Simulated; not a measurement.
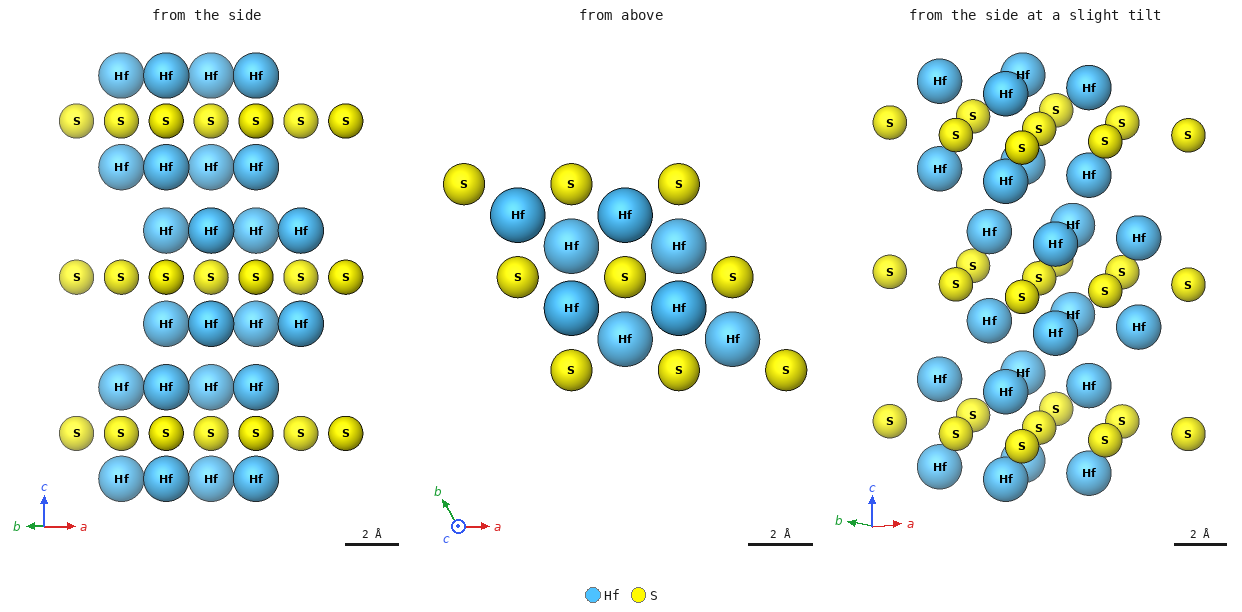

A spheres-only picture of a periodic slab, seen from the side, from above and from the side at a slight tilt. The surface normal points up in side views; the vacuum is left out. 2×2 cells are drawn in the plane, with atoms at the edges repeated.

The cell holds 6 Hf, 3 S. The slab was cut from bulk Hf2S (P6_3/mmc).

Question: Which species face the vacuum on either side?

Answer: The top face ends in Hf, the bottom face in Hf. The two faces are alike.

Question: How far does the slab extend along the normal?

Answer: About 15 Å from the lowest to the highest atom.

Question: Count the planes and say what each contains, starting at the top.

Answer: Nine planes: Hf / S / Hf / Hf / S / Hf / Hf / S / Hf.

Question: Along which plane was the crystal cut?

Answer: (0 0 1).

Level of theory: DFT PBE, scalar-relativistic, plane waves, PAW. Settings were a kinetic-energy cutoff of 420 eV, a 12×12×1 grid in reciprocal space, Gaussian smearing of 0.1 eV, no spin polarisation.

Question: Give the work function of each face.

Answer: 4.36 eV on both faces.

The structure was taken from a structure listed in the Materials Project, from which, or from its relaxed cell, a slab was cut. The atoms were relaxed in a fixed cell with DFT PBE, scalar-relativistic, plane waves, PAW.

The PBE relaxation behind this (9 atoms in its input) took 5 min of wall time on one thread of Arm Neoverse V2, with a peak memory of 0.84 GiB. Launch command: `dft run input.yaml --threads 1 --pin off --max-ram 2560MiB --backend cpu --events-out ev --progress --plain --runs-dir out`. The host was shared, and the program was a development build.
